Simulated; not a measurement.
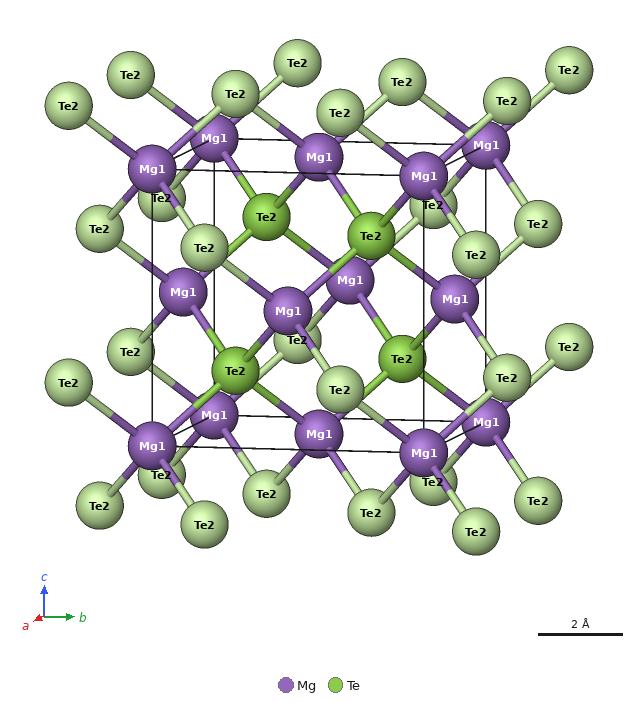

**Figure 1.** The input geometry of run 1 (ball-and-stick view of the cell 4 times as large as that of the calculation, set on its symmetry axes, seen slightly off an axis; neighbours outside the cell are drawn fainter; atoms are numbered from 1 in the order of the input). Near neighbours in the crystal (not all of them lie inside the picture): Mg has 4 Te at 2.90 Å; Te has 4 Mg at 2.90 Å.

# What a change does: geometry relaxation on MgTe

System: MgTe (2 atoms in the cell).
Method of run 1: DFT PBE, scalar-relativistic, plane waves, PAW, no spin polarisation.

The structure derives from an entry of the Crystallography Open Database. Text and figures count atoms from 1; the logs count them from 0 in places.

Input, run 1:
```yaml
crystal:
  lattice:
    - [0.0, 3.3445158168, 3.3445158168]
    - [3.3445158168, 0.0, 3.3445158168]
    - [3.3445158168, 3.3445158168, 0.0]
  atoms:
    - { symbol: Mg, position: [0.0, 0.0, 0.0] }
    - { symbol: Te, position: [0.25, 0.25, 0.25] }
basis:
  ecutwfc: 420
kpoints:
  mp_grid: { grid: [8, 8, 8] }
hamiltonian:
  xc: pbe
scf:
  occupations: { method: gaussian, width: 0.02 }
output:
  forces: true
  stress: true
  eigenvalues: true
  write_density: true
  write_potential: true
  elf: true
  volumetric_format: npy
relax:
  adjacent_minimum: "off"
  f_tol: 0.005
  max_steps: 80
  cell: { stress_tol: 0.05 }
```

Launched with:
```bash
dft run input.yaml --threads 2 --pin off --max-ram 5120MiB --backend cpu --events-out ev --progress --plain --runs-dir out
```

Hardware: 2 threads of Arm Neoverse V2, 24 GiB of memory available, shared host.

Output, shortened to warnings, some set-up lines, iterations and results (run 1):
```
Basis set: ecut = 420 eV, 1459 PW (Γ), exchange–correlation on 64×64×64 points (8 copies of the dense FFT grid, shifted against one another)
Symmetry: 24 space group operations
k-points: 29 of 512 (time reversal used)
Initial density: superposition of atomic densities (neutral atoms: chi_scale 0, normalization atom), corrected by the library's trained network
[...]
SCF iter   1: F=—  HF=-8905.479223 eV  |F-HF|=—  |Δ(HF+E_count)|=         —  Δρ=9.02e-4  dr2=1.24e-3  ethr=1.77e-3  ⟨swp⟩=6.1  Hψ=2706  notcnv=0
SCF iter   2: F=—  HF=-8905.477343 eV  |F-HF|=—  |Δ(HF+E_count)|=   1.88e-3  Δρ=2.75e-4  dr2=7.89e-5  ethr=4.79e-6  ⟨swp⟩=2.6  Hψ=1174  notcnv=0
SCF iter   3: F=—  HF=-8905.477376 eV  |F-HF|=—  |Δ(HF+E_count)|=   3.28e-5  Δρ=9.52e-5  dr2=7.31e-6  ethr=3.03e-7  ⟨swp⟩=2.6  Hψ=781  notcnv=0
SCF iter   4: F=—  HF=-8905.477380 eV  |F-HF|=—  |Δ(HF+E_count)|=   3.87e-6  Δρ=4.01e-5  dr2=1.38e-6  ethr=2.81e-8  ⟨swp⟩=2.0  Hψ=756  notcnv=0
SCF iter   5: F=—  HF=-8905.477381 eV  |F-HF|=—  |Δ(HF+E_count)|=   1.39e-6  Δρ=1.15e-5  dr2=1.33e-7  ethr=5.31e-9  ⟨swp⟩=2.0  Hψ=609  notcnv=0
[... 18 lines ...]
SCF iter   3: F=—  HF=-8905.523529 eV  |F-HF|=—  |Δ(HF+E_count)|=   1.62e-7  Δρ=4.91e-6  dr2=1.13e-8  ethr=2.25e-10  ⟨swp⟩=3.0  Hψ=870  notcnv=0
SCF iter   4: F=—  HF=-8905.523529 eV  |F-HF|=—  |Δ(HF+E_count)|=   2.76e-9  Δρ=1.77e-6  dr2=5.50e-10  ethr=4.33e-11  ⟨swp⟩=2.5  Hψ=740  notcnv=0
SCF iter   5: F=-8905.523529 eV  HF=-8905.523529 eV  |F-HF|=1.09e-11  |Δ(HF+E_count)|=   1.30e-9  Δρ=1.33e-7  dr2=1.86e-11  ethr=1.00e-12  ⟨swp⟩=5.1  Hψ=2599  notcnv=0
SCF 4 converged in 5 iterations: F = -8905.523529 eV  dr2 = 1.86e-11
relax step   4: F+E_penalty+E_count = -8905.52352860 eV  Δ(F+E_penalty+E_count) = +3.938e-4 eV  max|allowed force component| = 1.373e-17 eV/Å  Δτ_max = 0.0000 Å  P = -0.026 …
basis re-selected at this cell: Δ(F+E_penalty+E_count) = +3.938e-4 eV, ΔP = -0.000 GPa vs the last step (what re-selecting the basis moved, of the pressure what is left beyond the Pulay correction that the steps carried, after the strain that the cell walked since its last selection, with what the …
SCF converged after 5 iterations
Free energy (F): -8905.523529 eV
Harris-Foulkes:  -8905.523529 eV  (|F-HF|=1.09e-11)
Internal energy: -8905.523529 eV  (E = F + TS)
E sigma→0 (E₀):  -8905.523529 eV
Fermi energy:    5.259955 eV
--- Per-component energies (eV) ---
  E_band       = -673.349507
  E_kinetic    = 255.966763
  E_local      = -3335.401185  (includes V_loc(G=0)·N_el)
  E_nonlocal   = -214.149716
  E_hartree    = 1585.732455
  E_xc         = -153.025636
  E_vxc        = -141.222548  (∫ρ·V_xc dr)
  E_paw        = -4955.851729  (= ΣΔE_a)
  E_vpaw       = -410.007649  (= ΣTr[D̂ρ^β])
  E_aug_tail   = -0.000174  (compensation charges beyond the density's cutoff)
  E_ewald      = -2088.794307
  E_smearing   = -0.000000  (= −TS)
  E_closure    = 0.000000  (closes the sum)
  Σ components = -8905.523529   (vs F -8905.523529, Δ=0.00e0)
--- Forces (eV/Å), atoms counted from 1 ---
  atom   1  Mg     0.00000000    -0.00000000    -0.00000000
  atom   2  Te    -0.00000000    -0.00000000    -0.00000000
  max |Σ_I F_I| component: 2.80e-17 eV/Å
--- Stress (GPa, compression-positive) ---
       -0.025698      -0.000000      -0.000000
       -0.000000      -0.025698       0.000000
       -0.000000       0.000000      -0.025698
  P = ⅓ Tr σ = -0.0257 GPa (-0.257 kbar)
--- Relaxed structure (3 steps of the walk, 3 accepted, 1 SCFs on fresh bases) ---
  F+E_penalty+E_count = -8905.52352860 eV   max|allowed force component| = 1.373e-17 eV/Å   (the final SCF, on the basis selected at the relaxed cell)
  cell:  # Å, volume = 68.9918 Å³
    - [-1.1719355675659858e-33, 3.255285616746572, 3.255285616746572]
    - [3.255285616746572, 6.012538998816796e-33, 3.255285616746572]
    - [3.255285616746572, 3.255285616746572, 5.452048075198281e-33]
  atoms:
    - { symbol: Mg, position: [-8.805662866052642e-34, 6.6942232687430165e-34, 9.429497292530487e-34] }
    - { symbol: Te, position: [0.25, 0.25, 0.25] }
```

The input of run 2 differs as follows (lines with − go, lines with + come):
```diff
+  dispersion: d3bj
+  convergence: { dr2_threshold: 1.0e-05 }
-  write_density: true
-  write_potential: true
-  elf: true
-  volumetric_format: npy
```

Predict how the results change.

The total energies belong to different models, so their difference says nothing on which is more stable or more accurate. The gap on the mesh goes from 2.33 to 2.53 eV. The volume per atom goes from 34.50 to 32.94 Å³. The SCF takes 17 iterations over all geometry steps against 20.

Output, shortened to warnings, some set-up lines, iterations and results (run 2):
```
Warning: scf.convergence.dr2_threshold = 1e-5 eV is looser than this run's default, which is 1e-7 eV or tighter. The error in the forces grows as the threshold's square root, so leave the key out unless less accurate forces are enough
Warning: relax.cell: scf.convergence.dr2_threshold = 1e-5 eV is looser than the 2e-10 eV advised for a relaxation that steers and ends on the stress (1e-10 eV for each atom of the cell: 2). What an SCF threshold leaves in a stress goes as its square root, and in the free energy as the threshold itself, and one threshold admits the most on a small cell: of the crystals measured, under no hybrid …
Basis set: ecut = 420 eV, 1459 PW (Γ), exchange–correlation on 64×64×64 points (8 copies of the dense FFT grid, shifted against one another)
Symmetry: 24 space group operations
k-points: 29 of 512 (time reversal used)
Initial density: superposition of atomic densities (neutral atoms: chi_scale 0, normalization atom), corrected by the library's trained network
[...]
SCF iter   1: F=—  HF=-8905.993037 eV  |F-HF|=—  |Δ(HF+E_count)|=         —  Δρ=9.02e-4  dr2=1.24e-3  ethr=1.77e-3  ⟨swp⟩=6.1  Hψ=2706  notcnv=0
SCF iter   2: F=—  HF=-8905.991159 eV  |F-HF|=—  |Δ(HF+E_count)|=   1.88e-3  Δρ=2.75e-4  dr2=7.90e-5  ethr=4.79e-6  ⟨swp⟩=2.6  Hψ=1170  notcnv=0
SCF iter   3: F=-8905.991191 eV  HF=-8905.991190 eV  |F-HF|=1.45e-6  |Δ(HF+E_count)|=   3.14e-5  Δρ=9.55e-5  dr2=7.43e-6  ethr=3.04e-7  ⟨swp⟩=2.6  Hψ=785  notcnv=0
SCF iter   4: F=-8905.991195 eV  HF=-8905.991194 eV  |F-HF|=9.72e-7  |Δ(HF+E_count)|=   3.76e-6  Δρ=4.01e-5  dr2=1.37e-6  ethr=2.86e-8  ⟨swp⟩=2.0  Hψ=755  notcnv=0
SCF iter   5: F=-8905.991195 eV  HF=-8905.991195 eV  |F-HF|=9.15e-8  |Δ(HF+E_count)|=   1.41e-6  Δρ=1.20e-5  dr2=1.44e-7  ethr=5.28e-9  ⟨swp⟩=2.0  Hψ=609  notcnv=0
[... 17 lines ...]
relax step   4: F+E_penalty+E_count = -8906.10585814 eV  Δ(F+E_penalty+E_count) = -5.105e-5 eV  max|allowed force component| = 2.971e-17 eV/Å  Δτ_max = 0.0000 Å  P = -0.002 …
SCF iter   1: F=—  HF=-8906.105278 eV  |F-HF|=—  |Δ(HF+E_count)|=         —  Δρ=7.33e-5  dr2=6.61e-7  ethr=3.30e-7  ⟨swp⟩=3.5  Hψ=4087  notcnv=0
SCF iter   2: F=-8906.105268 eV  HF=-8906.105268 eV  |F-HF|=3.27e-7  |Δ(HF+E_count)|=   1.03e-5  Δρ=3.39e-5  dr2=1.48e-7  ethr=2.54e-9  ⟨swp⟩=6.7  Hψ=2240  notcnv=0
SCF 5 converged in 2 iterations: F = -8906.105268 eV  dr2 = 1.48e-7
relax step   5: F+E_penalty+E_count = -8906.10526823 eV  Δ(F+E_penalty+E_count) = +5.899e-4 eV  max|allowed force component| = 2.841e-17 eV/Å  Δτ_max = 0.0000 Å  P = -0.004 …
basis re-selected at this cell: Δ(F+E_penalty+E_count) = +5.899e-4 eV, ΔP = -0.002 GPa vs the last step (what re-selecting the basis moved, of the pressure what is left beyond the Pulay correction that the steps carried, after the strain that the cell walked since its last selection, with what the …
SCF converged after 2 iterations
Free energy (F): -8906.105268 eV
Harris-Foulkes:  -8906.105268 eV  (|F-HF|=3.27e-7)
Internal energy: -8906.105268 eV  (E = F + TS)
E sigma→0 (E₀):  -8906.105268 eV
Fermi energy:    5.801503 eV
--- Per-component energies (eV) ---
  E_band       = -662.100152
  E_kinetic    = 256.771761
  E_local      = -3282.543054  (includes V_loc(G=0)·N_el)
  E_nonlocal   = -214.064221
  E_hartree    = 1564.607958
  E_xc         = -153.458652
  E_vxc        = -141.806374  (∫ρ·V_xc dr)
  E_paw        = -4955.707231  (= ΣΔE_a)
  E_vpaw       = -409.675797  (= ΣTr[D̂ρ^β])
  E_aug_tail   = -0.000177  (compensation charges beyond the density's cutoff)
  E_ewald      = -2121.114425
  E_disp       = -0.597228  (pairwise vdW)
  E_smearing   = -0.000000  (= −TS)
  E_closure    = 0.000000  (closes the sum)
  Σ components = -8906.105268   (vs F -8906.105268, Δ=0.00e0)
--- Forces (eV/Å), atoms counted from 1 ---
  atom   1  Mg     0.00000000    -0.00000000    -0.00000000
  atom   2  Te    -0.00000000    -0.00000000    -0.00000000
  max |Σ_I F_I| component: 5.88e-17 eV/Å
--- Stress (GPa, compression-positive) ---
       -0.004368      -0.000000      -0.000000
       -0.000000      -0.004368       0.000000
       -0.000000       0.000000      -0.004368
  P = ⅓ Tr σ = -0.0044 GPa (-0.044 kbar)
--- Relaxed structure (4 steps of the walk, 4 accepted, 1 SCFs on fresh bases) ---
  F+E_penalty+E_count = -8906.10526823 eV   max|allowed force component| = 2.841e-17 eV/Å   (the final SCF, on the basis selected at the relaxed cell)
  cell:  # Å, volume = 65.8858 Å³
    - [-2.2419636944740597e-33, 3.2056837594160372, 3.2056837594160372]
    - [3.2056837594160372, 6.522076202106353e-33, 3.2056837594160372]
    - [3.2056837594160372, 3.2056837594160372, 8.050687811975032e-33]
  atoms:
    - { symbol: Mg, position: [-1.122901967660119e-33, 1.199681589380469e-33, 1.4876051708317814e-33] }
    - { symbol: Te, position: [0.24999999999999997, 0.24999999999999997, 0.24999999999999997] }
```

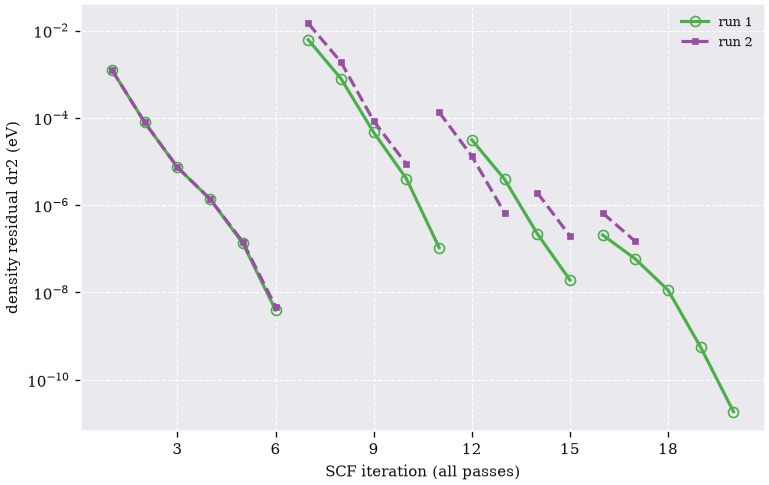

**Figure 2.** Convergence of the two runs: density residual dr2 against the SCF iteration. A break in a curve parts two SCF passes. Run 1 takes 20 iterations in all, and run 2 takes 17.

The two runs side by side:

| quantity | run 1 | run 2 |
| --- | --- | --- |
| outcome | converged | converged |
| free energy per atom (eV) | −4452.7618 | −4453.0526 |
| gap on the mesh (eV) | 2.33 | 2.53 |
| pressure (GPa) | −0.03 | 0.00 |
| volume per atom (Å³) | 34.50 | 32.94 |
| largest force (eV/Å) | 0.000 | 0.000 |
| SCF iterations | 20 | 17 |
| irreducible k-points | 29 | 29 |
| wall time (shared host) | 7.5 s | 7.7 s |

For run 2: These settings are looser than, or depart from, a standard set-up, so the numbers are not reference values for this system. Warnings: the SCF threshold is loose for the printed forces; the SCF threshold is looser than advised for the printed stress.
